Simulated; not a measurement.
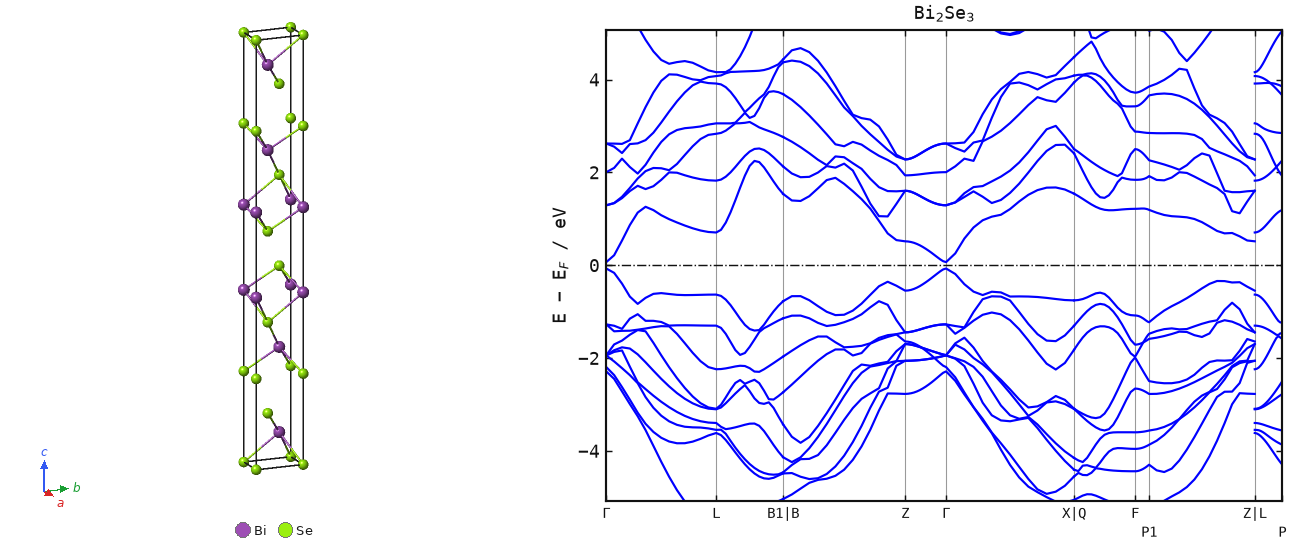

Band structure, beside the structure. Energies are counted from the Fermi level.

System: Bi₂Se₃, space group R-3m, 5 atoms in the primitive cell.

```xyz
5
Lattice="2.0715 1.1960 9.5453 -2.0715 1.1960 9.5453 0.0000 -2.3920 9.5453" Properties=species:S:1:pos:R:3 pbc="T T T"
Bi    0.0000    0.0000   17.1587
Bi    0.0000    0.0000   11.4773
Se    0.0000    0.0000   22.5738
Se    0.0000    0.0000    6.0622
Se    0.0000    0.0000    0.0000
```

PBEsol, built-in PAW, no spin polarisation, no spin-orbit coupling, 8×8×8 k mesh, 420 eV cutoff, Fermi-Dirac smearing of 0.05 eV.

Q: Read off the fundamental gap and say whether it is direct.

A: The material is gapped. The gap along this path is 0.14 eV and direct: both edges lie at Γ.

Q: How much do the top valence band and the lowest conduction band disperse along the path?

A: The top valence band spans 1.3 eV and the lowest conduction band 2.2 eV.

Q: What are the direct gaps at Γ, Z and P1?

A: The direct gaps are 0.14 eV at Γ, 1.06 eV at Z and 2.42 eV at P1.

Q: How many bands meet at the valence-band top?

A: The top valence level at Γ is a single band, not degenerate (spin aside).

Spin-orbit coupling is left out, which matters for Bi and Se and can close so small a gap. The PAW data sets were made with another functional. With spin-orbit coupling the bands at Γ invert, which makes this a topological insulator. In reduced coordinates of the cell that was run, L is (0.5, 0, 0), B1 is (0.5, 0.177, −0.177), B is (0.823, 0.5, 0.177), Z is (0.5, 0.5, 0.5), X is (0.339, 0, −0.339), Q is (0.661, 0.339, 0), F is (0.5, 0.5, 0), P1 is (0.661, 0.661, 0.177) and P is (0.823, 0.339, 0.339).

Time and hardware: a run of the PBEsol band structure behind this (5 atoms in its input) took 48 s of wall time on one thread of Intel Xeon at 2.3 GHz, with a peak memory of 0.71 GiB. The command was `dft run input.yaml --threads 1 --pin off --max-ram 3584MiB --backend cpu --events-out ev --progress --plain --runs-dir out`. The host was shared, so the time is rough. The program was a development build.
